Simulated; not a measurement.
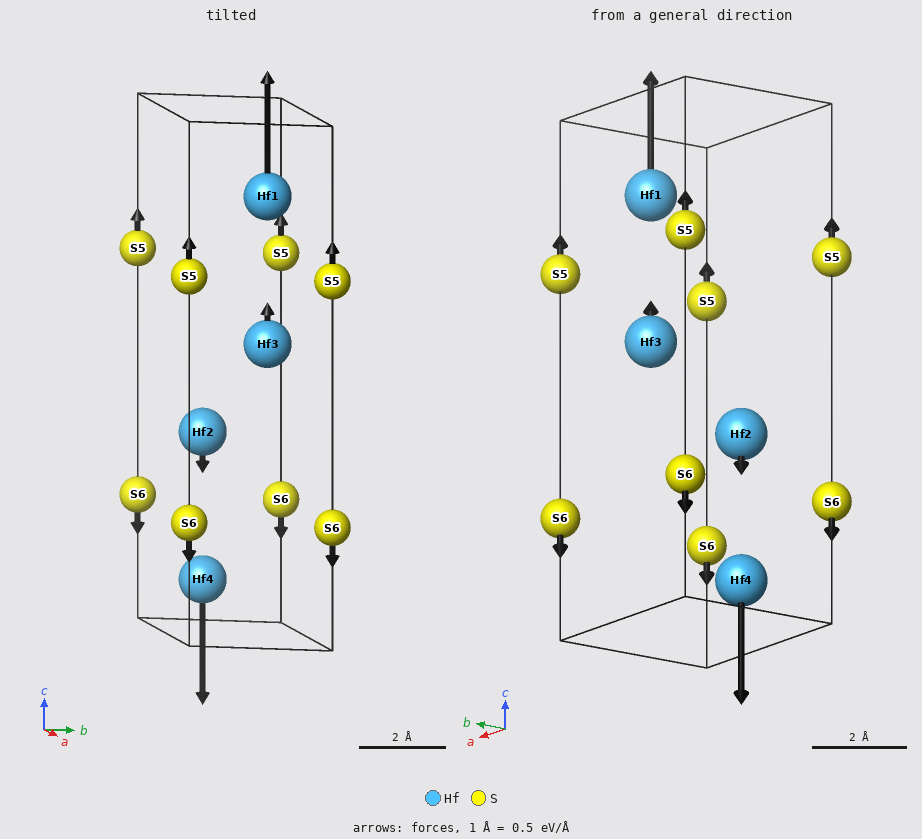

An orthographic spheres-only view of the structure, slightly off an axis and from a general direction. The wireframe shows the simulation cell. The arrows are the computed forces on the atoms.

System: Hf$_{2}$S. Electronic-structure method: DFT r2SCAN, scalar-relativistic, plane waves, PAW. Parameters: a 500 eV plane-wave basis, a 16×16×4 grid in reciprocal space, Gaussian smearing of 0.15 eV, no spin polarisation.

> Are the atoms in equilibrium?

No. The atoms still feel forces of up to about 1.2 eV/Å, far above a usual threshold of 0.01 to 0.03 eV/Å.

> Name the atom under the greatest force.

Hf1 and Hf4, about 1.2 eV/Å.

> How big are the forces on each element on average?

Mean magnitudes: about Hf 0.73 eV/Å, S 0.28 eV/Å.

It goes back to a structure listed in the Materials Project. The cell was then strained or its atoms displaced on purpose. A calculation with the program used it as input.

Cost: the r2SCAN single point behind this (6 atoms in its input) took 49 s of wall time on 2 threads of virtual AMD Turin (Zen 5), with a peak memory of 1.2 GiB. The host was shared with other jobs. The program was a development build.
